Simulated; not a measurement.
The coordinates of a crystal:

```
In Ga As
1.0
     7.31014    0.00000    0.00000
     0.00000    4.37878    0.00000
    -2.43671    0.00000    6.91359
In Ga As
2 2 4
Direct
  0.12450 0.50000 0.87351
  0.62450 0.00000 0.87351
  0.62485 0.50000 0.37456
  0.12485 0.00000 0.37456
  0.50513 0.50000 0.01540
  0.99551 0.50000 0.48654
  0.00513 0.00000 0.01540
  0.49551 0.00000 0.48654
```

What does this file describe?

It has the composition InGaAs$_{2}$. Space group: Cm (No. 8). Lattice: base-centred monoclinic. Cell content 2 In, 2 Ga, 4 As; Z = 2. Each In atom has four As in a tetrahedral arrangement at 2.63 to 2.69 Å around it. The coordination shell of Ga holds four As in a tetrahedral arrangement at 2.48 to 2.62 Å. As takes two kinds of site: 2a with three In and one Ga in a distorted tetrahedral arrangement (2.63 to 2.69 Å to In, 2.48 Å to Ga); 2a with three Ga and one In in a tetrahedral arrangement (2.56 to 2.62 Å to Ga, 2.68 Å to In). The bonds build a three-dimensional framework.

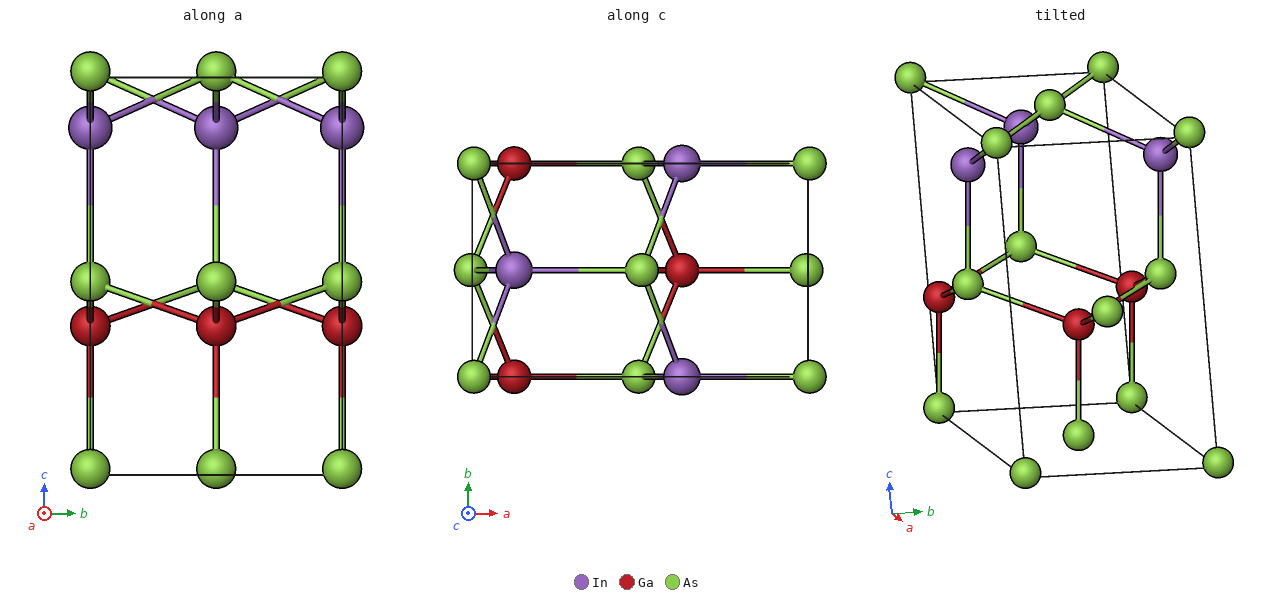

The image is a ball-and-stick drawing of a crystal, viewed along the a axis, along the c axis and slightly off an axis. The lines enclose the conventional unit cell; boundary atoms appear with their images.

It derives from a structure listed in the Materials Project. The cell was then strained or its atoms displaced on purpose. An electronic-structure calculation with the program was run on it.

Timing: the PBE single point behind this (4 atoms in its input) took 3.1 min of wall time on one thread of AMD EPYC 7R43 (Zen 3), with a peak memory of 1.4 GiB. Launch command: `dft run input.yaml --threads 1 --pin off --max-ram 2560MiB --backend cpu --events-out ev --progress --plain --runs-dir out`. The host was shared, so the time is rough. The program was a development build.
